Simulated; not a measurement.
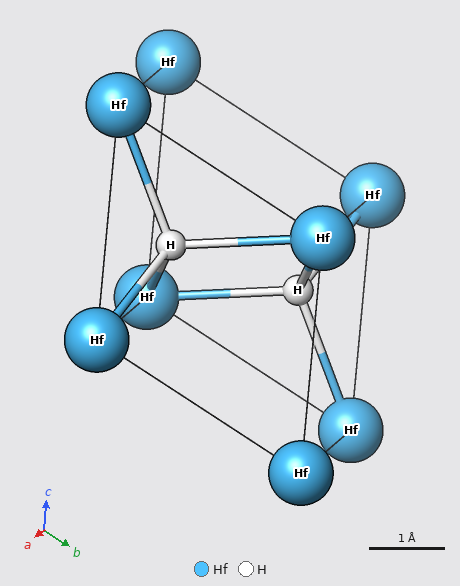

View slightly off an axis, drawn as a ball-and-stick model. The wireframe shows the simulation cell.

```xyz
3
Lattice="-1.7325 1.7325 2.1536 1.7325 -1.7325 2.1536 1.7325 1.7325 -2.1536" Properties=species:S:1:pos:R:3 pbc="T T T"
Hf   -1.7325    1.7325    2.1536
H     0.0000    1.7325    1.0768
H     1.7325    0.0000    1.0768
```

Level of theory and settings: DFT r2SCAN, scalar-relativistic, plane waves, PAW, a cutoff energy of 500 eV, a 16×16×16 sampling of the Brillouin zone, Gaussian smearing of 0.1 eV, no spin polarisation.

Question: How are the electrons shared out in a Bader analysis?

Answer: Hf +1.60 e; H -0.80 e.

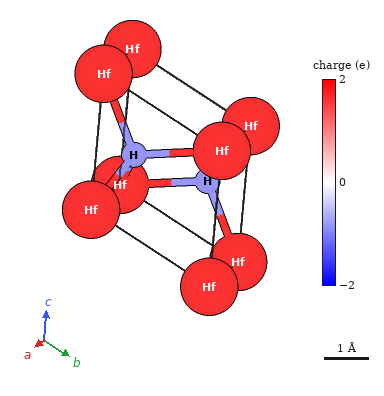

The atoms coloured by those charges.

The initial geometry was a structure as deposited in the Crystallography Open Database. Earlier steps of the study, as a rule a relaxation of our own, may have changed the cell and positions, so they can lie some per cent off the listed ones. It was run through an electronic-structure code as a DFT input.

Run time: a run of the r2SCAN single point behind this (3 atoms in its input) took 48 s of wall time on one thread of Intel Xeon Platinum 8488C (Sapphire Rapids). Command: `dft run input.yaml --threads 1 --pin off --max-ram 2560MiB --backend cpu --events-out ev --progress --plain --runs-dir out`. The host was shared with other jobs. The program was a development build.
